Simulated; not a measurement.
**Geometry relaxation, with input and output: MoS2 (part 1 of 2)**

System: MoS2 (slab, 12 atoms in the cell).
Method: DFT PBE+D3(BJ), scalar-relativistic, plane waves, PAW, no spin polarisation.

The structure derives from an entry of the Crystallography Open Database. The input holds or restrains some coordinates. It belongs to a series of runs on one base structure; here: clean slab, lower planes held. Figures and captions count atoms from 1; the log counts them from 0 in places.

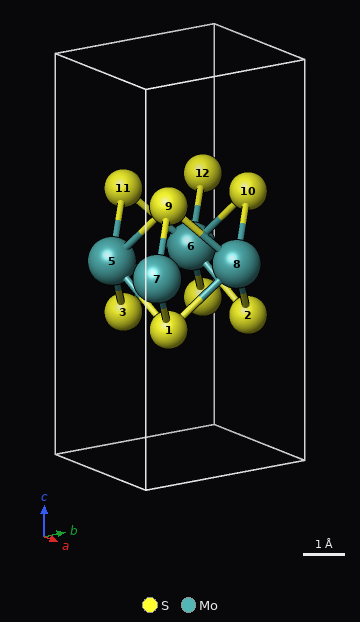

**Figure 1.** The structure as given in the input (ball-and-stick view of the cell of the calculation, with the vacuum cut short, seen slightly off an axis; atoms are numbered from 1 in the order of the input). An atom can appear more than once, as a periodic image. Near neighbours in the periodic cell (some may lie outside the picture): S has 3 Mo at 2.40 Å; Mo has 6 S at 2.40 Å.

The input
```yaml
crystal:
  lattice:
    - [6.3058975174, 0.0, 0.0]
    - [-3.1529487587, 5.4610674438, 0.0]
    - [0.0, 0.0, 19.1272323976]
  atoms:
    - { symbol: S, position: [0.6666666667, 0.3333333333, 0.4182518325] }
    - { symbol: S, position: [0.6666666667, 0.8333333333, 0.4182518325] }
    - { symbol: S, position: [0.1666666667, 0.3333333333, 0.4182518325] }
    - { symbol: S, position: [0.1666666667, 0.8333333333, 0.4182518325] }
    - { symbol: Mo, position: [0.3333333333, 0.1666666667, 0.5000400418] }
    - { symbol: Mo, position: [0.3333333333, 0.6666666667, 0.5000400418] }
    - { symbol: Mo, position: [0.8333333333, 0.1666666667, 0.5000400418] }
    - { symbol: Mo, position: [0.8333333333, 0.6666666667, 0.5000400418] }
    - { symbol: S, position: [0.6666666667, 0.3333333333, 0.5817481675] }
    - { symbol: S, position: [0.6666666667, 0.8333333333, 0.5817481675] }
    - { symbol: S, position: [0.1666666667, 0.3333333333, 0.5817481675] }
    - { symbol: S, position: [0.1666666667, 0.8333333333, 0.5817481675] }
basis:
  ecutwfc: 420
kpoints:
  mp_grid: { grid: [3, 3, 1] }
hamiltonian:
  xc: pbe
  dispersion: d3bj
scf:
  occupations: { method: gaussian, width: 0.05 }
output:
  forces: true
  eigenvalues: true
  write_density: true
  write_potential: true
  elf: true
  volumetric_format: npy
relax:
  adjacent_minimum: "off"
  f_tol: 0.03
  max_steps: 70
  constraints: [{ sites: [0, 1, 2, 3] }]
efield:
  axis: 3
  dipole_correction: true
  ramp_width: 0.04
```

Launched with:
```bash
dft run input.yaml --threads 4 --pin off --max-ram 10240MiB --backend cpu --events-out ev --progress --plain --runs-dir out
```

Output
```
Engine: dft, x86_64-unknown-linux-gnu
Pseudopotentials: kind: paw
Pseudopotential: S, paw, valence charge 6, recommended cutoff 420 eV (normal), S.paw
Pseudopotential: Mo, paw, valence charge 14, recommended cutoff 420 eV (normal), Mo.paw
Functional definition: PBE
  parameter kappa = 0.804
  parameter beta = 0.06672455060314922
  exchange = pbe_x(kappa = kappa, mu = beta*pi^2/3)
  correlation = pbe_c(beta = beta)
Crystal: 12 atoms, lattice volume = 658.683 Å³
Basis set: ecut = 420 eV, 12939 PW (Γ), exchange–correlation on 90×90×256 points (8 copies of the dense FFT grid, shifted against one another)
Bands: 64, of which v1, the nominal top of the filled ones, is band 52 counted from 1 (51 counted from 0)
Symmetry: 24 space group operations
Space group: P3m1 (ITA 156), of the structure as read, at distance tolerance 8.7e-5 Å
k-points: 3 of 9 (time reversal used)
Non-local potential: S, projectors of the file, l = 0: 2, l = 1: 2, l = 2: 2
Non-local potential: Mo, projectors of the file, l = 0: 3, l = 1: 2, l = 2: 2, l = 3: 1
PAW form: soft (Blöchl's): semilocal exchange-correlation on the pseudo side does not see the compensation charge
PAW one-centre angular grid: S, 110 points (default); XC on 64 Gauss nodes
PAW one-centre angular grid: Mo, 590 points (default); XC on 64 Gauss nodes
Initial density: superposition of atomic densities (neutral atoms: chi_scale 0, normalization atom), corrected by the library's trained network
Initial wavefunctions: pseudopotential atomic-orbital guess
Functional: x = pbe(κ = 0.804, μ = 0.2195149727645171), c = pbe(β = 0.06672455060314922)
SCF iter   1: F=—  HF=-27055.023492 eV  |F-HF|=—  |Δ(HF+E_count)|=         —  Δρ=3.21e-3  dr2=2.71e-2  ethr=1.77e-3  p=0.000 e·Å  D=7.00e-5 V/Å  ΔV_dip=-0.00 eV  dr2_dipole=5.33e-7  V_vac-E_F(+/−)=5.23/5.23 eV  ⟨swp⟩=8.0  Hψ=934  notcnv=0
efield: sawtooth ramp at fractional position 0.9800 (placed from the atoms, in the widest stretch of the axis that holds none; the zero of the levels goes with the place), width 0.0400; the density the first Hamiltonian is built on has a dipole p = 0.000 e·Å; the dipole correction subtracts the counter field D = 7.00e-5 V/Å, which shifts the + side's vacuum level by -0.00 eV against the − side's; the planar-averaged density in the ramp window peaks in size at 3.8e-5 e/Å³
preconditioner: auto → Resta (q_TF=auto, 2.006 Å⁻¹)  ε∞=3.5  [insulator: Δε(μ)=1.774 eV  Ē_g=7.747 eV  σ=0.050 eV  W_gap=1.00  n_scr=84 (ndim 8)  ℏωp=12.3 eV  f_vac=0.649  D(μ)=0.00/eV (n_scr^D=0)  ε∞_Penn≈3.5  vacuum switching on, ρ_ref=4.4e-3 e/Å³]
SCF iter   2: F=—  HF=-27055.045768 eV  |F-HF|=—  |Δ(HF+E_count)|=   2.23e-2  Δρ=1.84e-3  dr2=1.19e-2  ethr=2.60e-5  p=-0.000 e·Å  D=-3.48e-5 V/Å  ΔV_dip=0.00 eV  dr2_dipole=2.82e-7  V_vac-E_F(+/−)=5.12/5.12 eV  ⟨swp⟩=2.3  Hψ=374  notcnv=0  defer=9
SCF iter   3: F=—  HF=-27055.054740 eV  |F-HF|=—  |Δ(HF+E_count)|=   8.97e-3  Δρ=1.06e-3  dr2=8.39e-3  ethr=1.15e-5  p=0.000 e·Å  D=1.14e-5 V/Å  ΔV_dip=-0.00 eV  dr2_dipole=6.32e-7  V_vac-E_F(+/−)=5.12/5.12 eV  ⟨swp⟩=2.3  Hψ=298  notcnv=0  defer=9
SCF iter   4: F=—  HF=-27055.056642 eV  |F-HF|=—  |Δ(HF+E_count)|=   1.90e-3  Δρ=8.35e-5  dr2=6.93e-5  ethr=8.06e-6  p=-0.000 e·Å  D=-6.93e-5 V/Å  ΔV_dip=0.00 eV  dr2_dipole=6.69e-8  V_vac-E_F(+/−)=5.05/5.05 eV  ⟨swp⟩=2.0  Hψ=253  notcnv=0  defer=9
iter 5 did not close the SCF: its close was put off for the readings that it lacked (scf_convergence_deferred on its scf_iter line)
SCF iter   5: F=-27055.056661 eV  HF=-27055.056680 eV  |F-HF|=1.93e-5  |Δ(HF+E_count)|=   3.83e-5  Δρ=3.19e-5  dr2=1.83e-5  ethr=6.66e-8  p=0.000 e·Å  D=4.29e-5 V/Å  ΔV_dip=-0.00 eV  dr2_dipole=3.56e-6  V_vac-E_F(+/−)=5.04/5.04 eV  ⟨swp⟩=2.7  Hψ=393  notcnv=0  defer=9
SCF iter   6: F=-27055.056662 eV  HF=-27055.056678 eV  |F-HF|=1.64e-5  |Δ(HF+E_count)|=   1.79e-6  Δρ=2.06e-5  dr2=1.44e-5  ethr=1.76e-8  p=-0.001 e·Å  D=-1.63e-4 V/Å  ΔV_dip=0.00 eV  dr2_dipole=3.52e-6  V_vac-E_F(+/−)=5.04/5.04 eV  ⟨swp⟩=17.0  Hψ=1967  notcnv=0
SCF 1 converged in 6 iterations: F = -27055.056662 eV  dr2 = 1.44e-5
  greatest PAW one-centre occupation: 0.998 electrons in one spin orbital (limit 2), on the Mo atom at site 7 (counted from 0), in its partial waves of l = 0
relax step   1: F+E_penalty+E_count = -27055.05666177 eV  Δ(F+E_penalty+E_count) = +0.000e0 eV  max|allowed force component| = 9.582e-2 eV/Å  Δτ_max = 0.0000 Å  (6 SCF iters, dr2 threshold 2.25e-5 eV, accepted)
Initial density: handed on by an earlier stage of this run
Initial wavefunctions: those handed on with the density
iter 1 solved again at ethr=1.46e-6 eV; its pass at ethr=3.10e-3 eV (dr2=1.52e-3 eV) is discarded
SCF iter   1: F=—  HF=-27055.058305 eV  |F-HF|=—  |Δ(HF+E_count)|=         —  Δρ=5.14e-4  dr2=1.58e-3  ethr=1.46e-6  p=-0.001 e·Å  D=-1.63e-4 V/Å  ΔV_dip=0.00 eV  dr2_dipole=8.04e-6  V_vac-E_F(+/−)=5.02/5.02 eV  ⟨swp⟩=3.0  Hψ=616  notcnv=0  defer=15
efield: sawtooth ramp at fractional position 0.9800 (handed on by an earlier solve), width 0.0400; the density the first Hamiltonian is built on has a dipole p = -0.001 e·Å; the dipole correction subtracts the counter field D = -1.63e-4 V/Å, which shifts the + side's vacuum level by +0.00 eV against the − side's; the planar-averaged density in the ramp window peaks in size at 2.2e-6 e/Å³
preconditioner: auto → Resta (q_TF=auto, 2.006 Å⁻¹)  ε∞=3.5  [insulator: Δε(μ)=1.785 eV  Ē_g=7.739 eV  σ=0.050 eV  W_gap=1.00  n_scr=84 (ndim 8)  ℏωp=12.3 eV  f_vac=0.648  D(μ)=0.00/eV (n_scr^D=0)  ε∞_Penn≈3.5  vacuum switching on, ρ_ref=4.3e-3 e/Å³]
SCF iter   2: F=—  HF=-27055.058098 eV  |F-HF|=—  |Δ(HF+E_count)|=   2.06e-4  Δρ=2.78e-4  dr2=6.20e-4  ethr=1.46e-6  p=-0.002 e·Å  D=-4.34e-4 V/Å  ΔV_dip=0.01 eV  dr2_dipole=1.18e-5  V_vac-E_F(+/−)=5.04/5.03 eV  ⟨swp⟩=2.0  Hψ=253  notcnv=0  defer=15
SCF iter   3: F=—  HF=-27055.058053 eV  |F-HF|=—  |Δ(HF+E_count)|=   4.51e-5  Δρ=1.79e-4  dr2=2.68e-4  ethr=5.96e-7  p=-0.000 e·Å  D=-7.43e-5 V/Å  ΔV_dip=0.00 eV  dr2_dipole=4.22e-6  V_vac-E_F(+/−)=5.02/5.02 eV  ⟨swp⟩=2.0  Hψ=253  notcnv=0  defer=15
SCF iter   4: F=—  HF=-27055.058021 eV  |F-HF|=—  |Δ(HF+E_count)|=   3.19e-5  Δρ=2.71e-5  dr2=5.02e-6  ethr=2.58e-7  p=-0.001 e·Å  D=-1.47e-4 V/Å  ΔV_dip=0.00 eV  dr2_dipole=8.91e-7  V_vac-E_F(+/−)=5.03/5.02 eV  ⟨swp⟩=2.0  Hψ=250  notcnv=0  defer=15
SCF iter   5: F=—  HF=-27055.057947 eV  |F-HF|=—  |Δ(HF+E_count)|=   7.48e-5  Δρ=1.55e-5  dr2=6.11e-6  ethr=4.83e-9  p=-0.000 e·Å  D=-5.38e-7 V/Å  ΔV_dip=0.00 eV  dr2_dipole=8.53e-7  V_vac-E_F(+/−)=5.02/5.02 eV  ⟨swp⟩=3.0  Hψ=370  notcnv=0  defer=15
SCF iter   6: F=—  HF=-27055.057946 eV  |F-HF|=—  |Δ(HF+E_count)|=   5.76e-7  Δρ=3.82e-6  dr2=1.53e-7  ethr=4.83e-9  p=-0.000 e·Å  D=-2.74e-5 V/Å  ΔV_dip=0.00 eV  dr2_dipole=2.69e-8  V_vac-E_F(+/−)=5.02/5.02 eV  ⟨swp⟩=2.0  Hψ=246  notcnv=0  defer=15
SCF iter   7: F=-27055.057946 eV  HF=-27055.057946 eV  |F-HF|=3.37e-9  |Δ(HF+E_count)|=   8.87e-9  Δρ=1.05e-6  dr2=9.87e-9  ethr=9.62e-11  p=0.000 e·Å  D=5.08e-6 V/Å  ΔV_dip=-0.00 eV  dr2_dipole=5.45e-10  V_vac-E_F(+/−)=5.02/5.02 eV  ⟨swp⟩=17.0  Hψ=1606  notcnv=0
SCF 2 converged in 7 iterations: F = -27055.057946 eV  dr2 = 9.87e-9
relax step   2: F+E_penalty+E_count = -27055.05794598 eV  Δ(F+E_penalty+E_count) = -1.284e-3 eV  max|allowed force component| = 3.570e-2 eV/Å  Δτ_max = 0.0122 Å  (7 SCF iters, accepted)
SCF iter   1: F=—  HF=-27055.058268 eV  |F-HF|=—  |Δ(HF+E_count)|=         —  Δρ=1.50e-4  dr2=1.37e-4  ethr=1.25e-6  p=0.000 e·Å  D=5.08e-6 V/Å  ΔV_dip=-0.00 eV  dr2_dipole=2.60e-6  V_vac-E_F(+/−)=5.03/5.03 eV  ⟨swp⟩=2.0  Hψ=354  notcnv=0
efield: sawtooth ramp at fractional position 0.9800 (handed on by an earlier solve), width 0.0400; the density the first Hamiltonian is built on has a dipole p = 0.000 e·Å; the dipole correction subtracts the counter field D = 5.08e-6 V/Å, which shifts the + side's vacuum level by -0.00 eV against the − side's; the planar-averaged density in the ramp window peaks in size at 2.1e-6 e/Å³
preconditioner: auto → Resta (q_TF=auto, 2.006 Å⁻¹)  ε∞=3.5  [insulator: Δε(μ)=1.779 eV  Ē_g=7.742 eV  σ=0.050 eV  W_gap=1.00  n_scr=84 (ndim 8)  ℏωp=12.3 eV  f_vac=0.649  D(μ)=0.00/eV (n_scr^D=0)  ε∞_Penn≈3.5  vacuum switching on, ρ_ref=4.3e-3 e/Å³]
SCF iter   2: F=—  HF=-27055.058236 eV  |F-HF|=—  |Δ(HF+E_count)|=   3.24e-5  Δρ=7.81e-5  dr2=5.17e-5  ethr=1.32e-7  p=0.001 e·Å  D=1.73e-4 V/Å  ΔV_dip=-0.00 eV  dr2_dipole=2.70e-6  V_vac-E_F(+/−)=5.02/5.03 eV  ⟨swp⟩=2.0  Hψ=306  notcnv=0
SCF iter   3: F=—  HF=-27055.058179 eV  |F-HF|=—  |Δ(HF+E_count)|=   5.68e-5  Δρ=5.08e-5  dr2=2.16e-5  ethr=4.97e-8  p=0.000 e·Å  D=2.45e-6 V/Å  ΔV_dip=-0.00 eV  dr2_dipole=9.85e-7  V_vac-E_F(+/−)=5.03/5.03 eV  ⟨swp⟩=2.0  Hψ=253  notcnv=0
SCF iter   4: F=—  HF=-27055.058177 eV  |F-HF|=—  |Δ(HF+E_count)|=   2.33e-6  Δρ=8.28e-6  dr2=4.84e-7  ethr=2.08e-8  p=0.000 e·Å  D=4.64e-5 V/Å  ΔV_dip=-0.00 eV  dr2_dipole=8.59e-8  V_vac-E_F(+/−)=5.03/5.03 eV  ⟨swp⟩=2.0  Hψ=248  notcnv=0
SCF iter   5: F=—  HF=-27055.058177 eV  |F-HF|=—  |Δ(HF+E_count)|=   1.40e-7  Δρ=5.45e-6  dr2=5.43e-7  ethr=9.62e-11  p=0.000 e·Å  D=6.61e-6 V/Å  ΔV_dip=-0.00 eV  dr2_dipole=5.09e-8  V_vac-E_F(+/−)=5.03/5.03 eV  ⟨swp⟩=16.3  Hψ=1718  notcnv=0
SCF iter   6: F=-27055.058177 eV  HF=-27055.058177 eV  |F-HF|=8.60e-9  |Δ(HF+E_count)|=   5.42e-8  Δρ=1.17e-6  dr2=1.35e-8  ethr=9.62e-11  p=0.000 e·Å  D=1.22e-5 V/Å  ΔV_dip=-0.00 eV  dr2_dipole=2.97e-9  V_vac-E_F(+/−)=5.03/5.03 eV  ⟨swp⟩=8.7  Hψ=1509  notcnv=0
SCF 3 converged in 6 iterations: F = -27055.058177 eV  dr2 = 1.35e-8
relax step   3: F+E_penalty+E_count = -27055.05817664 eV  Δ(F+E_penalty+E_count) = -2.307e-4 eV  max|allowed force component| = 2.765e-4 eV/Å  Δτ_max = 0.0035 Å  (6 SCF iters, accepted)
```

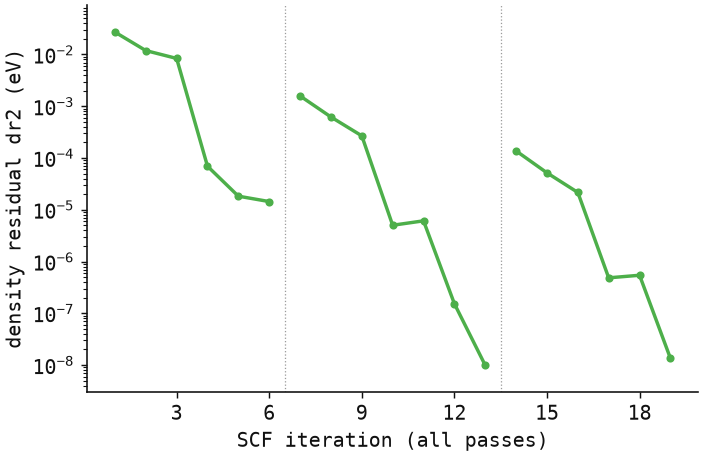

**Figure 2.** Convergence of the self-consistent field: density residual dr2 against the SCF iteration. The dotted lines part the SCF passes of the relaxation: geometry steps, rejected trials and re-solves on a re-selected basis. The passes take 6, 7 and 6 iterations.

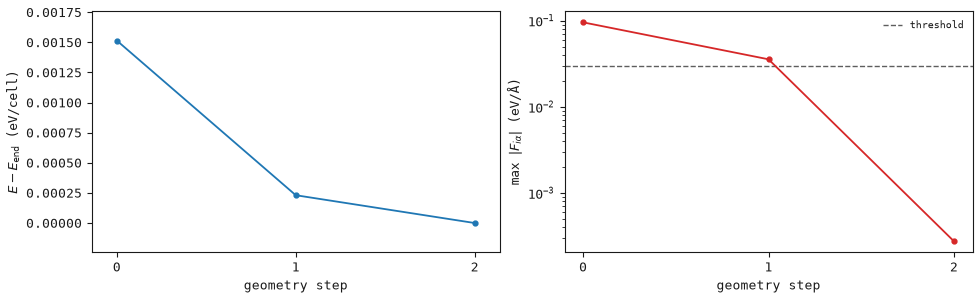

**Figure 3.** Progress of the restrained relaxation, step by step (the first geometry is step 0 here and step 1 in the log). The largest moves, 0.009 Å, are those of S9, S10, S11 and S12. By element the largest moves are S 0.009 Å, Mo 0.004 Å. The lattice vectors keep their values. Over 2 geometry steps the energy falls by 1.5 meV per cell of the calculation. Largest force component: 0.096 eV/Å at the start, 0.00028 eV/Å at the end. (Atoms are counted from 1 in the order of the input.)

```
SCF converged after 6 iterations
Free energy (F): -27055.058177 eV
Harris-Foulkes:  -27055.058177 eV  (|F-HF|=8.60e-9)
Internal energy: -27055.058177 eV  (E = F + TS)
E sigma→0 (E₀):  -27055.058177 eV
Fermi energy:    0.224608 eV
Dipole field:    D = -0.000028 V/Å  (p = -0.000102 e·Å, saw-weighted, corrected)
Work function:   Φ+ = 5.0266 eV   Φ− = 5.0260 eV
Levels:          The Fermi level and band energies are counted from a zero that moves with the ramp; work functions are not
```

Run time: a run of the PBE+D3(BJ) relaxation behind this (12 atoms in its input) needed 11 s of wall time on 4 threads of Arm Neoverse V1, with a peak memory of 0.93 GiB. The host was shared, so the time is rough. The program was a development build.
